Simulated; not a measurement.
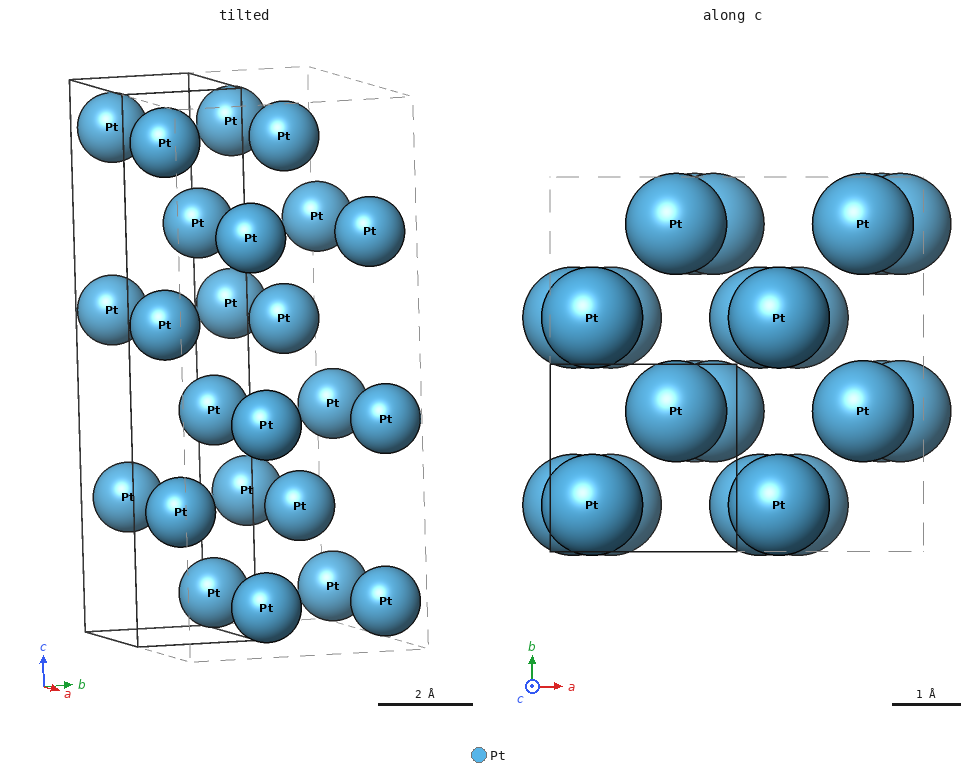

Figure: spheres-only view slightly off an axis and along the c axis. Solid lines give the conventional unit cell, repeated here 2×2×1 times.

Pt, space group P2_1/m (No. 11), a = 2.77 Å, b = 2.77 Å, c = 11.78 Å, α = 90.00°, β = 94.04°, γ = 90.00°.

Setup: unnamed code, DFT PBEsol, scalar-relativistic, plane waves, PAW; a cutoff energy of 420 eV, k-points about 0.11 Å⁻¹ apart, Gaussian smearing of 0.15 eV, no spin polarisation.

What does the calculation say: metal or gapped?

Answer. No gap: in this calculation bands cross the Fermi level.

What pressure does the calculation give for this cell?

Answer. The computed pressure is 5.4 GPa (compressed: it would expand). The stress isn't hydrostatic: its largest component is 11.7 GPa in size.

Starting structure: a measured structure from the Crystallography Open Database. The cell was then strained or its atoms displaced on purpose. An electronic-structure calculation with the program was run on it.

At this level of theory the run's own cell isn't at rest (compressed, at 5 GPa and force components up to 2.6 eV/Å), so its distances can differ from those at equilibrium, the more so the softer the solid.

Time and hardware: the PBEsol single point behind this (6 atoms in its input) needed 63 s of wall time on 2 threads of Arm Neoverse V2, with a peak memory of 2 GiB. Launch command: `dft run input.yaml --threads 2 --pin off --max-ram 5120MiB --backend cpu --events-out ev --progress --plain --runs-dir out`. The host was shared, so the time is rough. The program was a development build.
